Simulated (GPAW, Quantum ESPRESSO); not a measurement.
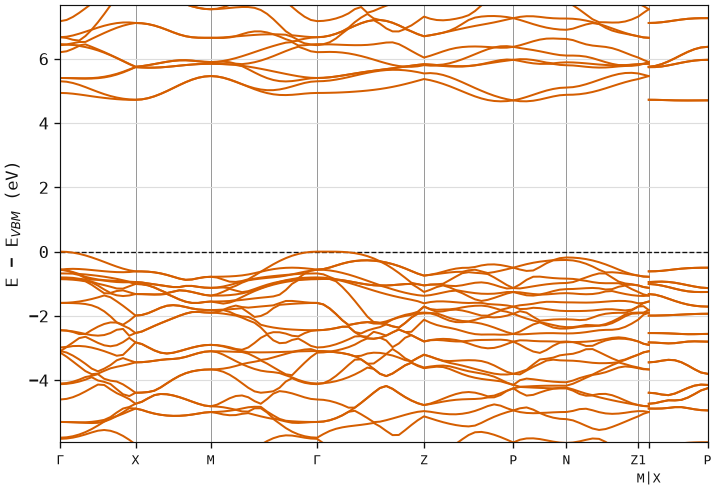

Band structure. Energies are counted from the top of the valence band.

> Which of these calculations gave it?
A. wurtzite GaN, space group P6_3mc, 4 atoms in the cell (a = 3.180 Å, c = 5.166 Å (hexagonal axes)); PBEsol
B. bcc Ag, space group Im-3m (No. 229), 1 atom in the primitive cell (cubic a = 3.311 Å); PBEsol
C. ZrSiO₄, space group I4_1/amd (No. 141), 12 atoms in the primitive cell (a = 6.607 Å, c = 5.982 Å (tetragonal axes)); PBEsol

C. The bands leave a gap. The gap along this path is 4.68 eV and indirect, from the valence-band top at Γ to the conduction-band bottom between Z and P; the smallest direct gap is 4.94 eV, at Γ. At P the lowest conduction band lies only 0.03 eV higher. The top valence level at Γ is a single band, not degenerate (spin aside). The top valence band spans 0.9 eV and the lowest conduction band 0.8 eV. A body-centred tetragonal lattice: the path Γ–X–M–Γ–Z–P–N–Z1–M|X–P runs through the special points of its Brillouin zone.

Level of theory: PBEsol, PseudoDojo 0.4.1 SR PBEsol standard, no spin polarisation, no spin-orbit coupling, 4×4×4 k mesh, 1143 eV cutoff, Fermi-Dirac smearing of 0.05 eV; code Quantum ESPRESSO 7.5.

LDA, GGA and most meta-GGA functionals understate gaps. In reduced coordinates of the cell that was run, X is (0, 0, 0.5), M is (−0.5, 0.5, 0.5), Z is (0.455, 0.455, −0.455), P is (0.25, 0.25, 0.25), N is (0, 0.5, 0) and Z1 is (−0.455, 0.545, 0.455).

Run times: PBEsol band structure in Quantum ESPRESSO, 7.5 s on 2 MPI ranks. Each time covers all that its run computed. The hosts were shared with other jobs.
